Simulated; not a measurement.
System: CoO, space group I4/mmm (No. 139).

The given structure:
```yaml
crystal:
  lattice:
    - [-1.50800, 1.50800, 2.10725]
    - [1.50800, -1.50800, 2.10725]
    - [1.50800, 1.50800, -2.10725]
  atoms:
    - { symbol: Co, position: [0.00000, 0.00000, 0.00000] }
    - { symbol: O, position: [0.50000, 0.50000, 0.00000] }
```

Method: several magnetic starts of one crystal ranked at fixed atoms, signs over the magnetic atoms (u up, d down), a propagation vector with a half doubling the cell with reversed moments; plane-wave DFT of a periodic cell, U on orthogonalised atomic d orbitals. Level: PBEsol. Hubbard U_eff: Co 3 eV.

- cell charge: 0 e
- exact exchange fraction: 0
- potentials: PAW default
- wave cutoff: 420 eV
- k mesh: 20x20x20
- occupation rule: Gaussian
- occupation width: 0.05 eV

The k mesh is that of the cell as given; doubled cells use half as many points along the doubled vectors; key: 1 = ferromagnetic; 2 = antiferromagnetic doubled q=(0 1/2 0).

Predict the energy above the lowest of each magnetic start.

Among these starts the lowest is no. 2; no. 1 is 56.2 meV/atom higher. The largest site moment, in μB, is 2.576 for no. 1 and 2.494 for no. 2. The final order is ferromagnetic for no. 1 and antiferromagnetic for no. 2.

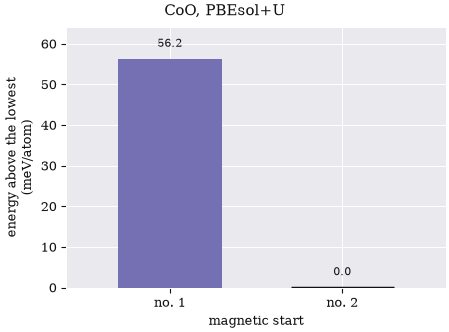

Note: the state may not be the lowest.

Time and hardware: of two timed runs behind this (PBEsol+U single point; inputs of 2 to 4 atoms), the shorter took 7.2 min of wall time and the longer 8.5 min, on one thread of Intel Xeon at 2.7 GHz. Launch command: `dft run input.yaml --threads 1 --pin off --max-ram 2560MiB --backend cpu --events-out ev --progress --plain --runs-dir out`. The hosts were shared with other jobs. The program was a development build.
